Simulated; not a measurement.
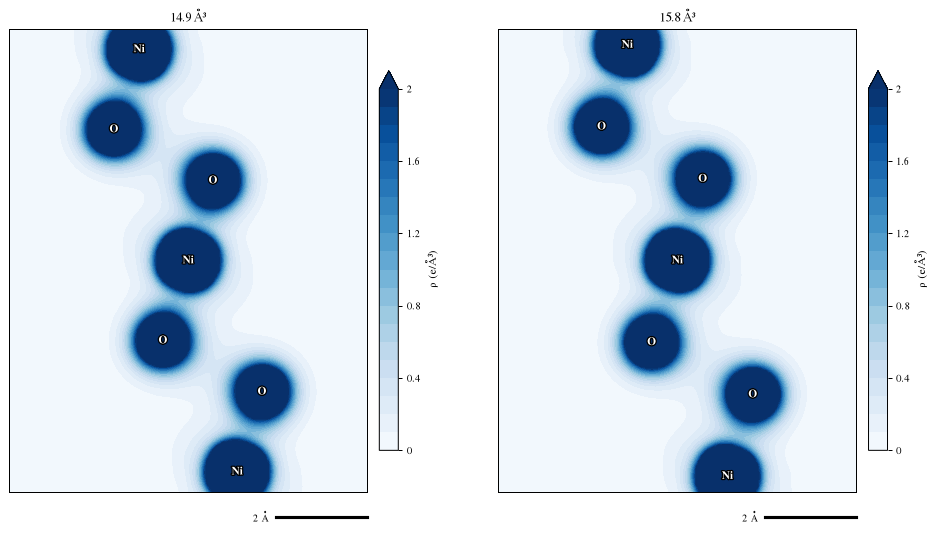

NiO2. The valence electron density of cells scaled evenly to different volumes (given per atom above each panel), on the (101̄) plane of each (indices in the axes of the cell below), at one length scale and on one colour scale.

A structure from a database of computed crystals, not necessarily the ambient phase; the program warned that a starting moment wasn't kept; spin-polarised, but the moments vanished.

These are results of Kohn-Sham DFT of a periodic cell, PBEsol, built-in PAW, not measurements.

In a PAW calculation such maps are meaningful between the atoms, not at the nuclei.

The largest cell:

```cif
data_structure
_symmetry_space_group_name_H-M 'P 1'
_symmetry_Int_Tables_number 1
_cell_length_a 2.8043
_cell_length_b 7.1598
_cell_length_c 2.8043
_cell_angle_alpha 101.293
_cell_angle_beta 60.000
_cell_angle_gamma 101.293
_cell_volume 47.50
loop_
_atom_site_label
_atom_site_type_symbol
_atom_site_fract_x
_atom_site_fract_y
_atom_site_fract_z
_atom_site_occupancy
Ni1 Ni 0.00000 0.00000 0.00000 1
O1 O 0.37879 0.13637 0.37879 1
O2 O 0.62121 0.86363 0.62121 1
```

| volume (Å³/atom) | Ni–O contact in the plane (Å) | ρ at its midpoint (e/Å³) | pressure (GPa) | gap on the mesh (eV) | 
| --- | --- | --- | --- | --- |
| 14.88 | 1.839 | 0.897 | 4.6 | 1.36 | 
| 15.52 | 1.865 | ? | ? | ? | 
| 15.83 | 1.878 | 0.815 | −3.8 | 1.25 | 

> Estimate the missing row, and compare with the calculation.

Over the known rows ln ρ falls by 2.46 per Å of Ni–O distance (the line through the two), which gives 0.841 e/Å³ at 1.865 Å; the calculation gives 0.841 e/Å³. For the pressure, a straight line in volume between the neighbouring rows gives −1.1 GPa; the calculation gives −1.3. For the gap on the mesh, a straight line in volume between the neighbouring rows gives 1.29 eV; the calculation gives 1.29.

Timing: 3 timed runs behind this (PBEsol single point; inputs of 3 atoms) took 21 to 27 s of wall time each, on one thread of Intel Xeon at 2.3 GHz. Launch command: `dft run input.yaml --threads 1 --pin off --max-ram 3584MiB --backend cpu --events-out ev --progress --plain --runs-dir out`. The hosts were shared with other jobs. The program was a development build.
